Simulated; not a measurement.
## A series of single points on BN

System: BN (Imm2, 2 atoms in the cell).
Method: DFT r2SCAN, scalar-relativistic, plane waves, PAW, no spin polarisation.

The 7 runs differ only in the geometry, by a strain of the cell at fixed fractional positions. Against run 4, the strain is εxx = −0.01 η, εxy = η and εyy = −0.01 η. The structure derives from a Materials Project entry.

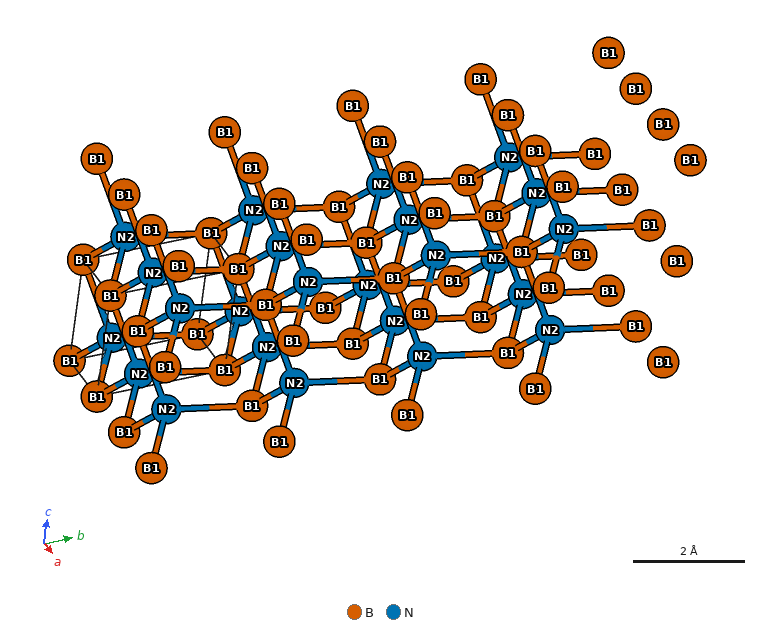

Figure 1. The structure of run 4 (ball-and-stick view of the reduced cell, repeated 3 × 4 × 2, seen slightly off an axis; atoms are numbered from 1 in the order of the input). An atom can appear more than once, as a periodic image.

**Input of run 4**
```yaml
crystal:
  lattice:
    - [0.0203041548, 1.8048137558, 1.8048137558]
    - [1.8048137558, 0.0203041548, 1.8048137558]
    - [1.8251179106, 1.8251179106, 0.0]
  atoms:
    - { symbol: B, position: [0.0, 0.0, 0.0] }
    - { symbol: "N", position: [0.75, 0.75, 0.75] }
basis:
  ecutwfc: 500
kpoints:
  mp_grid: { grid: [12, 12, 12] }
hamiltonian:
  xc: r2scan
scf:
  occupations: { method: gaussian, width: 0.05 }
output:
  forces: true
  stress: true
  eigenvalues: true
```

Command:
```bash
dft run input.yaml --threads 1 --pin off --max-ram 2560MiB --backend cpu --events-out ev --progress --plain --runs-dir out
```

Run 2 differs from it as follows:
```diff
-    - [0.0203041548, 1.8048137558, 1.8048137558]
-    - [1.8048137558, 0.0203041548, 1.8048137558]
-    - [1.8251179106, 1.8251179106, 0.0]
+    - [-0.0270722063, 1.8048137558, 1.8048137558]
+    - [1.8048137558, -0.0270722063, 1.8048137558]
+    - [1.7777415495, 1.7777415495, 0.0]
```

**Results, with one run withheld**

| run | strain parameter η (%) | free energy per atom, from the lowest run given (meV) | pressure (GPa) | gap on the mesh (eV) |
| --- | --- | --- | --- | --- |
| 1 | −4.1255 | 29.08 | 1.75 | 4.65 |
| 2 | −2.6253 | ? | ? | ? |
| 3 | −0.3750 | 0.00 | 0.14 | 4.96 |
| 4 | 0.0000 | 2.42 | 0.28 | 4.92 |
| 5 | 0.7501 | 10.16 | 0.70 | 4.83 |
| 6 | 1.1251 | 15.48 | 1.00 | 4.78 |
| 7 | 1.5002 | 21.79 | 1.35 | 4.72 |

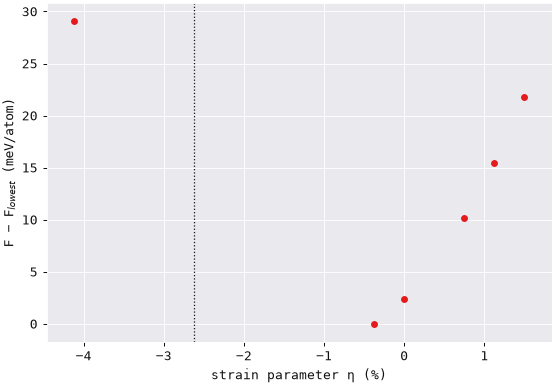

Figure 2. Free energy per atom of the runs given; the dotted line marks run 2.

What should run 2 give?

A cubic polynomial in the coordinate, fitted to the 6 runs given, misses them by at most 0.01 meV per atom. With x = η + 0.1875, it reads F = 1.0883 + 6.4376 x + 3.4488 x² + 0.0022986 x³ (meV per atom). At run 2 it gives 5.86 meV per atom, and the run itself gives 5.80. The fit has its minimum at η = −1.1217 %. The gap on the mesh lies between 4.65 eV (run 1) and 4.96 eV (run 3); run 2 has 4.88 eV. These are gaps of this functional on this mesh, which can miss the band edges; they aren't the measured gap.

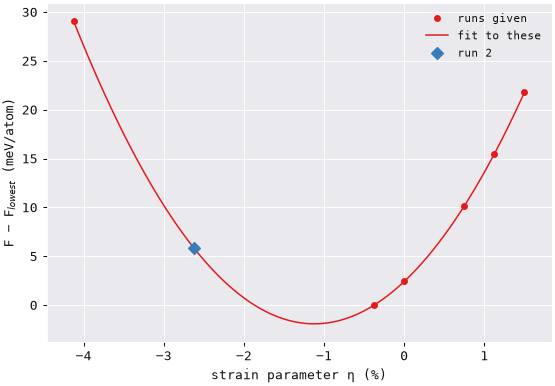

Figure 3. The fit and the withheld run.

**Output, shortened to warnings, some set-up lines, iterations and results (run 2)**
```
Basis set: ecut = 500 eV, 303 PW (Γ), exchange–correlation on 80×80×80 points (64 copies of the dense FFT grid, shifted against one another)
Symmetry: 4 space group operations
k-points: 280 of 1728 (time reversal used)
Initial density: superposition of atomic densities (neutral atoms: chi_scale 0, normalization atom), corrected by the library's trained network
[...]
SCF iter   1: F=—  HF=-543.898759 eV  |F-HF|=—  |Δ(HF+E_count)|=         —  Δρ=1.17e-2  dr2=1.22e-2  dr2_τ=3.30e-1  ethr=1.77e-3  ⟨swp⟩=4.6  Hψ=14767  notcnv=0
SCF iter   2: F=—  HF=-543.990890 eV  |F-HF|=—  |Δ(HF+E_count)|=   9.21e-2  Δρ=6.54e-3  dr2=1.86e-3  dr2_τ=2.28e-4  ethr=1.52e-4  ⟨swp⟩=2.0  Hψ=6720  notcnv=0
SCF iter   3: F=—  HF=-543.991138 eV  |F-HF|=—  |Δ(HF+E_count)|=   2.48e-4  Δρ=1.58e-3  dr2=1.08e-4  dr2_τ=2.90e-5  ethr=2.32e-5  ⟨swp⟩=2.0  Hψ=2936  notcnv=0
SCF iter   4: F=—  HF=-543.991152 eV  |F-HF|=—  |Δ(HF+E_count)|=   1.44e-5  Δρ=1.61e-4  dr2=1.59e-6  dr2_τ=1.73e-7  ethr=1.35e-6  ⟨swp⟩=2.0  Hψ=3347  notcnv=0
SCF iter   5: F=—  HF=-543.991153 eV  |F-HF|=—  |Δ(HF+E_count)|=   2.71e-7  Δρ=6.24e-5  dr2=3.73e-7  dr2_τ=1.71e-8  ethr=1.98e-8  ⟨swp⟩=2.6  Hψ=3362  notcnv=0
SCF iter   6: F=-543.991153 eV  HF=-543.991153 eV  |F-HF|=2.76e-9  |Δ(HF+E_count)|=   4.32e-9  Δρ=1.10e-5  dr2=1.03e-8  dr2_τ=2.32e-10  ethr=1.25e-9  ⟨swp⟩=5.0  Hψ=11200  …
SCF 1 converged in 6 iterations: F = -543.991153 eV  dr2 = 1.03e-8
SCF converged after 6 iterations
Free energy (F): -543.991153 eV
Harris-Foulkes:  -543.991153 eV  (|F-HF|=2.76e-9)
Internal energy: -543.991153 eV  (E = F + TS)
E sigma→0 (E₀):  -543.991153 eV
Fermi energy:    13.589001 eV
--- Per-component energies (eV) ---
  E_band       = 22.354647
  E_kinetic    = 186.212230
  E_local      = -174.872441  (includes V_loc(G=0)·N_el)
  E_nonlocal   = 55.901717
  E_hartree    = 49.563915
  E_xc         = -92.373774
  E_vxc        = -127.851924  (∫ρ·V_xc dr)
  E_paw        = -209.487654  (= ΣΔE_a)
  E_vpaw       = -23.163079  (= ΣTr[D̂ρ^β])
  E_aug_tail   = 0.000019  (compensation charges beyond the density's cutoff)
  E_vtau       = 7.001450  (kinetic-family band-sum trace: ∫τ·v_τ [+ j·A + Jᵃ·Aᵃ] dr)
  E_ewald      = -358.887158
  E_core_change = -0.048007  (= ΣΔE_core)
  E_smearing   = -0.000000  (= −TS)
  E_closure    = -0.000000  (closes the sum)
  Σ components = -543.991153   (vs F -543.991153, Δ=0.00e0)
--- Forces (eV/Å), atoms counted from 1 ---
  atom   1  B      0.00000000    -0.00000000     0.02434406
  atom   2  N      0.00000000    -0.00000000    -0.02434141
  max |Σ_I F_I| component: 2.66e-6 eV/Å
--- Stress (GPa, compression-positive) ---
        0.622566      14.051255       0.000000
       14.051255       0.622566       0.000000
        0.000000       0.000000       0.145119
  P = ⅓ Tr σ = 0.4634 GPa (4.634 kbar)
```

Cost: 7 timed runs behind this (r2SCAN single point; inputs of 2 atoms) needed 2.6 to 3.2 s of wall time each (median 3.1 s), on one thread of Intel Xeon 6975P-C (Granite Rapids). The hosts were shared, so the times are rough. The program was a development build.
